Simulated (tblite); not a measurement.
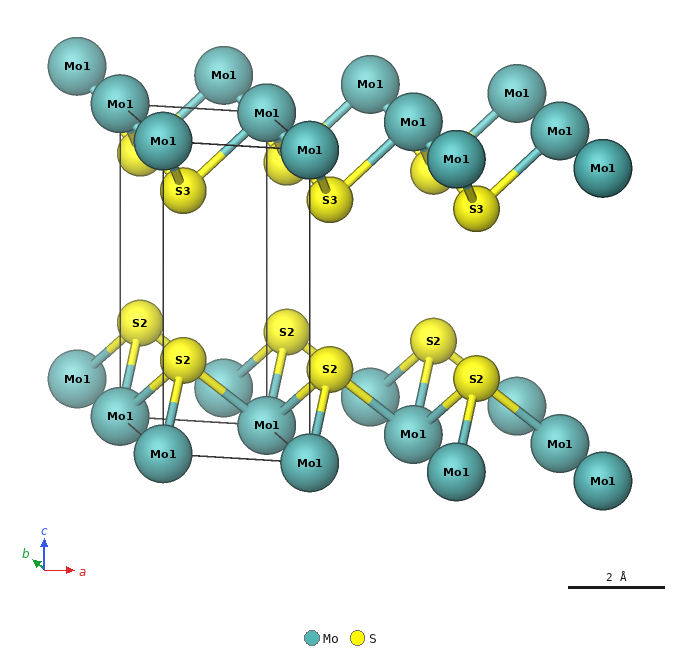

**Figure 1.** The structure as given in the input (ball-and-stick view of the cell of the calculation, repeated 3 × 2 × 1, seen slightly off an axis; atoms are numbered from 1 in the order of the input). An atom can appear more than once, as a periodic image. Near neighbours in the periodic cell (some may lie outside the picture): Mo has 6 S at 2.40 Å; S has 3 Mo at 2.40 Å.

Run report: MoS₂, single-point calculation

System: MoS₂ (P-6m2, 3 atoms in the cell).
Method: GFN2-xTB tight binding on a periodic cluster of cells at the zone centre (tblite 0.8.0).

The structure derives from a Materials Project entry. The geometry comes from this level: r2scan-rvv10.

**Input file**
```python
import json
from ase import Atoms
from ase.build import make_supercell
from ase.units import Bohr, GPa, Hartree
from tblite.interface import Calculator

atoms = Atoms(['Mo', 'S', 'S'],
              cell=[[3.17096011, 0.0, 0.0], [-1.58548005, 2.74613201, 0.0], [0.0, 0.0, 6.81003568]],
              scaled_positions=[[0.0, 0.0, 0.0], [0.333333333, 0.666666667, 0.228527409], [0.333333333, 0.666666667, 0.771472591]],
              pbc=True)
cluster = make_supercell(atoms, [[3, 0, 0], [0, 3, 0], [0, 0, 2]])
calc = Calculator('GFN2-xTB', cluster.numbers, cluster.positions / Bohr, lattice=cluster.cell[:] / Bohr, periodic=cluster.pbc)
calc.set('temperature', 0.02 / Hartree)
calc.set('max-iter', 150)
res = calc.singlepoint()
levels = res.get('orbital-energies') * Hartree
nv = round(res.get('orbital-occupations').sum() / 2)
cells = len(cluster) // len(atoms)
out = {'energy_per_cell': res.get('energy') * Hartree / cells, 'homo': levels[nv - 1], 'lumo': levels[nv],
       'stress': (-res.get('virial') * Hartree / cluster.get_volume() / GPa).tolist(), 'charges': res.get('charges')[:len(atoms)].tolist(), 'electrons': 2 * nv / cells}
json.dump(out, open('results.json', 'w'))
for key, value in out.items():
    print(key, value)
```

Run on 1 thread of Arm Neoverse V1, 24 GiB of memory available, shared host.

Launched with:
```bash
python run.py
```

**What the program printed**
```
------------------------------------------------------------
  cycle        total energy    energy error   density error
------------------------------------------------------------
      1     -147.4447038965  -1.4799833E+02   4.3912937E-01
      2     -141.6713919132   5.7733120E+00   8.0603348E-01
      3     -157.1434021542  -1.5472010E+01   2.4959484E-01
      4     -157.0519073127   9.1494842E-02   2.3041576E-01
      5     -157.4556829659  -4.0377565E-01   7.5867213E-02
      6     -157.5476699271  -9.1986961E-02   2.7619835E-02
      7     -157.5596704204  -1.2000493E-02   1.3230209E-02
      8     -157.5609506595  -1.2802390E-03   1.0190968E-02
      9     -157.5622444584  -1.2937989E-03   5.4981542E-03
     10     -157.5624612015  -2.1674316E-04   4.2699475E-03
     11     -157.5626889915  -2.2778996E-04   2.2745774E-03
     12     -157.5628045155  -1.1552400E-04   5.6136693E-04
     13     -157.5628083760  -3.8605374E-06   3.4511173E-04
     14     -157.5628106328  -2.2567487E-06   8.0134141E-05
     15     -157.5628107481  -1.1530750E-07   4.2999986E-05
     16     -157.5628107788  -3.0720798E-08   1.6471146E-05
------------------------------------------------------------

 total:                                   5.319 sec
energy_per_cell -238.19458151035744
homo -8.622541523165669
lumo -6.794200145618278
stress [[0.008614128414307472, -0.00020343283152087947, 3.534902972419159e-07], [-0.00020343283152103245, 0.008370760601121328, 1.496020529554991e-06], [3.5349029697474353e-07, 1.4960205297484254e-06, 5.846000164910291]]
charges [0.12161863286900076, -0.06082939441815827, -0.06082112952767763]
electrons 18.0
```

**Key numbers**

| quantity | value |
| --- | --- |
| outcome | converged |
| space group (tolerance 0.01 Å) | P-6m2 (187) |
| electrons treated | 18 |
| total energy | −238.1946 eV |
| band gap | 1.83 eV |
| pressure | 1.95 GPa |
| wall time | 6 s |
| peak memory | 0.12 GiB |
